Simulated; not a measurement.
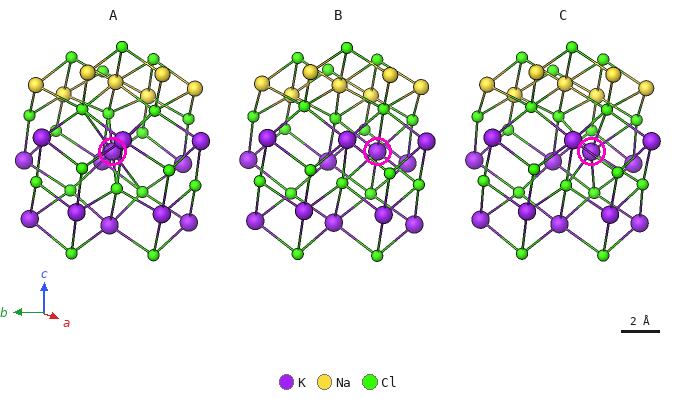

3 geometries from a converged minimum-energy path of a defect cell of composition K7Na4Cl12 (cell charge −1) with a K vacancy (23 atoms in the cell), shuffled. A ball-and-stick model of the atoms within 6.3 Å of the middle of the path, seen from a free direction. The moving atom is ringed, with any periodic copies. Bonds to atoms that aren't drawn are left out.

All numbers below come from an electronic-structure code, DFT PBEsol, scalar-relativistic, plane waves, PAW. Set-up: plane-wave cutoff 420 eV; k-point mesh 3 × 3 × 2; Gaussian smearing 0.05 eV; 5 movable images; climbing image from the first iteration; force threshold 0.05 eV/Å; iteration limit 5.

**Which of them lies highest in energy?**

A. In order along the path, whose images run from 0 to 6: A (image 3, +0.69 eV), C (image 5, +0.16 eV), B (image 6, 0.00 eV). It is a vacancy jump: a nearby atom moves into the empty site and leaves its own site empty. A K atom travels furthest, 4.25 Å from end to end, along −b, on a straight line. At the highest image its nearest neighbour (Cl) is 2.78 Å away, against 3.09 Å at the start, and the surrounding atoms stand up to 0.52 Å off the mean of their end positions.

Limits of the set-up: the cell is charged, on a uniform background, and energies carry no finite-size correction.

Cost: 14 min on 4 threads of Arm Neoverse V1, with other jobs on the host, peak memory 4.4 GiB.
